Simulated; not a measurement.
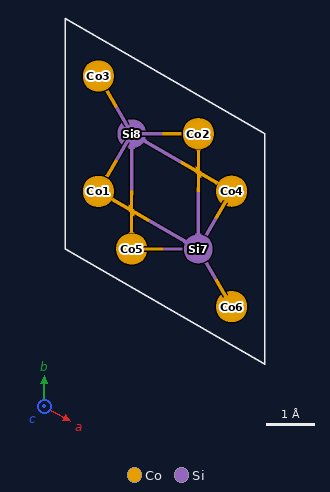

Fig. 1: The input geometry of run A (ball-and-stick view of the cell of the calculation, along the c axis; atoms are numbered from 1 in the order of the input). An atom can appear more than once, as a periodic image.

## Co3Si: a changed input and its effect

System: Co3Si (8 atoms in the cell).
Method of run A: DFT PBEsol, scalar-relativistic, plane waves, PAW, no spin polarisation.

The structure derives from a Materials Project entry. Text and figures count atoms from 1; the logs count them from 0 in places.

Input, run A:
```yaml
crystal:
  lattice:
    - [4.8891302239, 0.0, 0.0]
    - [-2.4445651119, 4.2341109763, 0.0]
    - [0.0, 0.0, 3.9040737741]
  atoms:
    - { symbol: Co, position: [0.1664189026, 0.3328378052, 0.75] }
    - { symbol: Co, position: [0.6671621948, 0.8335810974, 0.75] }
    - { symbol: Co, position: [0.1664189026, 0.8335810974, 0.75] }
    - { symbol: Co, position: [0.8335810974, 0.6671621948, 0.25] }
    - { symbol: Co, position: [0.3328378052, 0.1664189026, 0.25] }
    - { symbol: Co, position: [0.8335810974, 0.1664189026, 0.25] }
    - { symbol: Si, position: [0.6666666667, 0.3333333333, 0.6731571898] }
    - { symbol: Si, position: [0.3333333333, 0.6666666667, 0.1731571898] }
basis:
  ecutwfc: 420
kpoints:
  mp_grid: { grid: [12, 12, 10] }
hamiltonian:
  xc: pbesol
scf:
  occupations: { method: gaussian, width: 0.15 }
output:
  forces: true
  stress: true
  eigenvalues: true
```

Command:
```bash
dft run input.yaml --threads 2 --pin off --max-ram 5120MiB --backend cpu --events-out ev --progress --plain --runs-dir out
```

Hardware: 2 threads of AMD EPYC (Zen 5), 64 GiB of memory available, shared host.

Output, shortened to warnings, some set-up lines, iterations and results (run A):
```
Basis set: ecut = 420 eV, 1603 PW (Γ), exchange–correlation on 72×72×54 points (8 copies of the dense FFT grid, shifted against one another)
Symmetry: 12 space group operations
k-points: 114 of 1440 (time reversal used)
Initial density: superposition of atomic densities (neutral atoms: chi_scale 0, normalization atom), corrected by the library's trained network
[...]
SCF iter   1: F=—  HF=-31802.814347 eV  |F-HF|=—  |Δ(HF+E_count)|=         —  Δρ=2.89e-2  dr2=3.45e-1  ethr=1.77e-3  ⟨swp⟩=5.2  Hψ=26512  notcnv=0
SCF iter   2: F=—  HF=-31802.751423 eV  |F-HF|=—  |Δ(HF+E_count)|=   6.29e-2  Δρ=7.09e-3  dr2=2.26e-2  ethr=3.14e-4  ⟨swp⟩=2.1  Hψ=11574  notcnv=0  defer=327
SCF iter   3: F=—  HF=-31802.746628 eV  |F-HF|=—  |Δ(HF+E_count)|=   4.79e-3  Δρ=2.05e-3  dr2=2.24e-3  ethr=2.06e-5  ⟨swp⟩=2.2  Hψ=10705  notcnv=0  defer=327
SCF iter   4: F=—  HF=-31802.745988 eV  |F-HF|=—  |Δ(HF+E_count)|=   6.40e-4  Δρ=5.04e-4  dr2=1.17e-4  ethr=2.04e-6  ⟨swp⟩=2.0  Hψ=10482  notcnv=0  defer=327
SCF iter   5: F=—  HF=-31802.746025 eV  |F-HF|=—  |Δ(HF+E_count)|=   3.63e-5  Δρ=2.07e-4  dr2=1.99e-5  ethr=1.07e-7  ⟨swp⟩=2.2  Hψ=12915  notcnv=0  defer=327
SCF iter   6: F=—  HF=-31802.745975 eV  |F-HF|=—  |Δ(HF+E_count)|=   4.98e-5  Δρ=3.30e-5  dr2=9.05e-7  ethr=1.81e-8  ⟨swp⟩=2.0  Hψ=10320  notcnv=0  defer=327
SCF iter   7: F=—  HF=-31802.745975 eV  |F-HF|=—  |Δ(HF+E_count)|=   2.83e-7  Δρ=1.49e-5  dr2=1.05e-7  ethr=9.09e-11  ⟨swp⟩=9.0  Hψ=32346  notcnv=0
SCF iter   8: F=-31802.745975 eV  HF=-31802.745975 eV  |F-HF|=8.01e-9  |Δ(HF+E_count)|=   2.67e-8  Δρ=4.49e-6  dr2=1.25e-8  ethr=9.09e-11  ⟨swp⟩=4.2  Hψ=23212  notcnv=0
SCF 1 converged in 8 iterations: F = -31802.745975 eV  dr2 = 1.25e-8
SCF converged after 8 iterations
Free energy (F): -31802.745975 eV
Harris-Foulkes:  -31802.745975 eV  (|F-HF|=8.01e-9)
Internal energy: -31802.645565 eV  (E = F + TS)
E sigma→0 (E₀):  -31802.695770 eV
Entropy (-TS):   -0.100410 eV (-12.551 meV/atom)
Fermi energy:    18.924801 eV
--- Per-component energies (eV) ---
  E_band       = -1326.597917
  E_kinetic    = 2843.061532
  E_local      = -18875.325148  (includes V_loc(G=0)·N_el)
  E_nonlocal   = 2790.185305
  E_hartree    = 8098.714833
  E_xc         = -1069.610265
  E_vxc        = -1339.060514  (∫ρ·V_xc dr)
  E_paw        = -9900.672534  (= ΣΔE_a)
  E_vpaw       = -2942.870986  (= ΣTr[D̂ρ^β])
  E_aug_tail   = 0.000358  (compensation charges beyond the density's cutoff)
  E_ewald      = -15690.193282
  E_core_change = 1.193637  (= ΣΔE_core)
  E_smearing   = -0.100410  (= −TS)
  E_closure    = -0.000000  (closes the sum)
  Σ components = -31802.745975   (vs F -31802.745975, Δ=0.00e0)
--- Forces (eV/Å), atoms counted from 1 ---
  atom   1  Co    -0.00000000    -0.62275003    -1.24149266
  atom   2  Co     0.53931735     0.31137501    -1.24149266
  atom   3  Co    -0.53931735     0.31137501    -1.24149266
  atom   4  Co     0.00000000     0.62275003    -1.24149266
  atom   5  Co    -0.53931735    -0.31137501    -1.24149266
  atom   6  Co     0.53931735    -0.31137501    -1.24149266
  atom   7  Si    -0.00000000    -0.00000000     3.72445588
  atom   8  Si     0.00000000     0.00000000     3.72445588
  max |Σ_I F_I| component: 4.42e-5 eV/Å
--- Stress (GPa, compression-positive) ---
        4.200759      -0.000000       0.000000
       -0.000000       4.200759      -0.000000
        0.000000       0.000000      12.307618
  P = ⅓ Tr σ = 6.9030 GPa (69.030 kbar)
```

For run B the input was changed thus:
```diff
-    - { symbol: Si, position: [0.6666666667, 0.3333333333, 0.6731571898] }
-    - { symbol: Si, position: [0.3333333333, 0.6666666667, 0.1731571898] }
+    - { symbol: Si, position: [0.6666666667, 0.3333333333, 0.8172374589] }
+    - { symbol: Si, position: [0.3333333333, 0.6666666667, 0.3172374589] }
```

What does this change do to the results?

With the same functional and potentials, run B lies 32.2 meV per atom lower. The pressure goes from 6.90 to 5.27 GPa. The largest force goes from 3.724 to 3.162 eV/Å. The number of SCF iterations is the same.

Output, shortened to warnings, some set-up lines, iterations and results (run B):
```
Basis set: ecut = 420 eV, 1603 PW (Γ), exchange–correlation on 72×72×54 points (8 copies of the dense FFT grid, shifted against one another)
Symmetry: 12 space group operations
k-points: 114 of 1440 (time reversal used)
Initial density: superposition of atomic densities (neutral atoms: chi_scale 0, normalization atom), corrected by the library's trained network
[...]
SCF iter   1: F=—  HF=-31803.070536 eV  |F-HF|=—  |Δ(HF+E_count)|=         —  Δρ=2.87e-2  dr2=3.41e-1  ethr=1.77e-3  ⟨swp⟩=5.2  Hψ=26465  notcnv=0
SCF iter   2: F=—  HF=-31803.009118 eV  |F-HF|=—  |Δ(HF+E_count)|=   6.14e-2  Δρ=6.95e-3  dr2=2.19e-2  ethr=3.10e-4  ⟨swp⟩=2.0  Hψ=11630  notcnv=0  defer=320
SCF iter   3: F=—  HF=-31803.004595 eV  |F-HF|=—  |Δ(HF+E_count)|=   4.52e-3  Δρ=2.03e-3  dr2=2.17e-3  ethr=1.99e-5  ⟨swp⟩=2.3  Hψ=11486  notcnv=0  defer=320
SCF iter   4: F=—  HF=-31803.003952 eV  |F-HF|=—  |Δ(HF+E_count)|=   6.43e-4  Δρ=4.75e-4  dr2=1.07e-4  ethr=1.97e-6  ⟨swp⟩=2.0  Hψ=10440  notcnv=0  defer=320
SCF iter   5: F=—  HF=-31803.003989 eV  |F-HF|=—  |Δ(HF+E_count)|=   3.68e-5  Δρ=2.08e-4  dr2=2.06e-5  ethr=9.70e-8  ⟨swp⟩=2.0  Hψ=13500  notcnv=0  defer=320
SCF iter   6: F=—  HF=-31803.003948 eV  |F-HF|=—  |Δ(HF+E_count)|=   4.09e-5  Δρ=3.18e-5  dr2=8.54e-7  ethr=1.87e-8  ⟨swp⟩=2.1  Hψ=10154  notcnv=0  defer=320
SCF iter   7: F=—  HF=-31803.003948 eV  |F-HF|=—  |Δ(HF+E_count)|=   2.49e-7  Δρ=1.61e-5  dr2=1.14e-7  ethr=9.09e-11  ⟨swp⟩=9.0  Hψ=31923  notcnv=0
SCF iter   8: F=-31803.003948 eV  HF=-31803.003948 eV  |F-HF|=1.02e-8  |Δ(HF+E_count)|=   2.71e-8  Δρ=5.28e-6  dr2=1.57e-8  ethr=9.09e-11  ⟨swp⟩=4.2  Hψ=23273  notcnv=0
SCF 1 converged in 8 iterations: F = -31803.003948 eV  dr2 = 1.57e-8
SCF converged after 8 iterations
Free energy (F): -31803.003948 eV
Harris-Foulkes:  -31803.003948 eV  (|F-HF|=1.02e-8)
Internal energy: -31802.904365 eV  (E = F + TS)
E sigma→0 (E₀):  -31802.954157 eV
Entropy (-TS):   -0.099583 eV (-12.448 meV/atom)
Fermi energy:    18.937647 eV
--- Per-component energies (eV) ---
  E_band       = -1325.329001
  E_kinetic    = 2841.914918
  E_local      = -18862.914745  (includes V_loc(G=0)·N_el)
  E_nonlocal   = 2789.281053
  E_hartree    = 8093.394019
  E_xc         = -1069.341372
  E_vxc        = -1338.726015  (∫ρ·V_xc dr)
  E_paw        = -9900.007973  (= ΣΔE_a)
  E_vpaw       = -2941.651695  (= ΣTr[D̂ρ^β])
  E_aug_tail   = 0.000384  (compensation charges beyond the density's cutoff)
  E_ewald      = -15696.424285
  E_core_change = 1.193637  (= ΣΔE_core)
  E_smearing   = -0.099583  (= −TS)
  E_closure    = 0.000000  (closes the sum)
  Σ components = -31803.003948   (vs F -31803.003948, Δ=0.00e0)
--- Forces (eV/Å), atoms counted from 1 ---
  atom   1  Co    -0.00000000    -0.46791386     1.05384668
  atom   2  Co     0.40522529     0.23395693     1.05384668
  atom   3  Co    -0.40522529     0.23395693     1.05384668
  atom   4  Co     0.00000000     0.46791386     1.05384668
  atom   5  Co    -0.40522529    -0.23395693     1.05384668
  atom   6  Co     0.40522529    -0.23395693     1.05384668
  atom   7  Si    -0.00000000    -0.00000000    -3.16152253
  atom   8  Si     0.00000000     0.00000000    -3.16152253
  max |Σ_I F_I| component: 3.50e-5 eV/Å
--- Stress (GPa, compression-positive) ---
        3.147991      -0.000000       0.000000
       -0.000000       3.147991      -0.000000
        0.000000      -0.000000       9.504620
  P = ⅓ Tr σ = 5.2669 GPa (52.669 kbar)
```

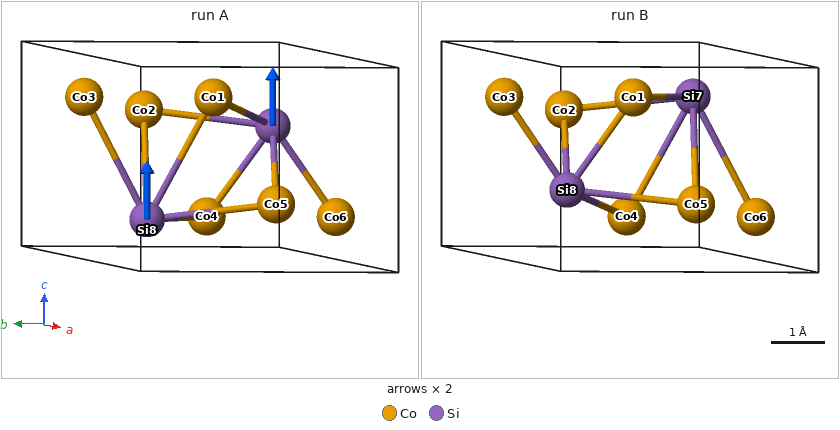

Fig. 2: The two input geometries at one scale (ball-and-stick view of the cell of the calculation, seen at an oblique angle). The blue arrows on the first give the shifts of the atoms relative to the cell, magnified 2 times. The largest moves, 0.56 Å, are those of Si7 and Si8. Co stays in place. The cell stays as it was. Among the contacts that change: Co1–Si8 2.659 → 2.203 Å, Co1–Si7 2.463 → 2.459 Å.

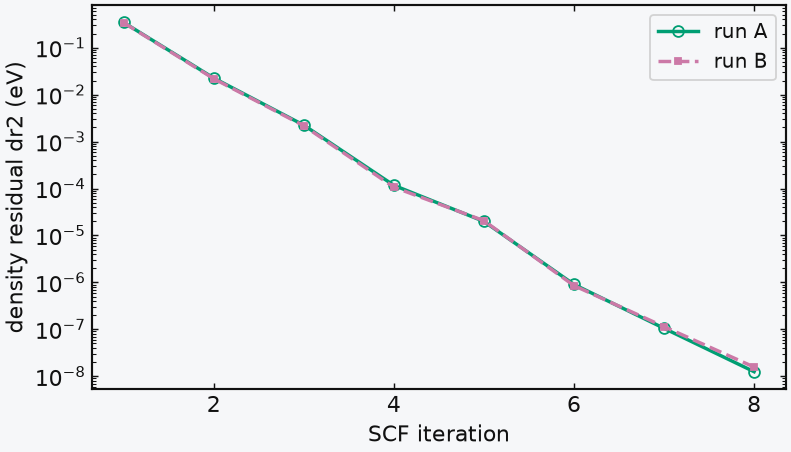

Fig. 3: Convergence of the two runs: density residual dr2 against the SCF iteration. Run A takes 8 iterations in all, and run B takes 8.

The two runs side by side:

```tsv
quantity	run A	run B
outcome	converged	converged
free energy per atom (eV)	−3975.3432	−3975.3755
energy per atom, smearing taken to zero (eV)	−3975.3370	−3975.3693
gap on the mesh (eV)	0.00	0.00
pressure (GPa)	6.90	5.27
largest force (eV/Å)	3.724	3.162
SCF iterations	8	8
irreducible k-points	114	114
plane waves at Γ	1603	1603
wall time (shared host)	9.8 s	9.3 s
```

For both runs: The run has no spin polarisation, so a magnetic state may lie lower.
